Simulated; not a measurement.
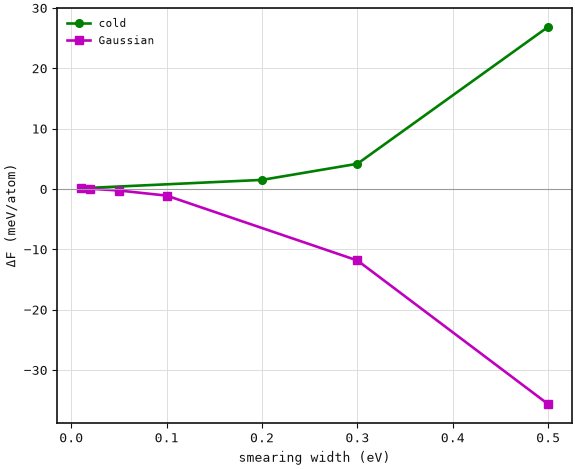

Free energy against smearing width for several smearing schemes.
The run: AlNi2 (P-3m1, 6 atoms in the cell), by DFT r2SCAN, scalar-relativistic, plane waves, PAW; cutoff 500 eV, 12×12×8 k-mesh, no spin polarisation.
ΔF is counted from the tetrahedron result.

How far does each scheme shift the free energy at its largest width?

Answer. Cold smearing: 27 meV/atom at 0.5 eV. Gaussian smearing: −36 meV/atom at 0.5 eV.

Run times: 11 timed runs behind this (r2SCAN single point) took 45 to 67 s of wall time each (median 49 s), on one thread of Intel Xeon Platinum 8488C (Sapphire Rapids). Shared hosts; development build.
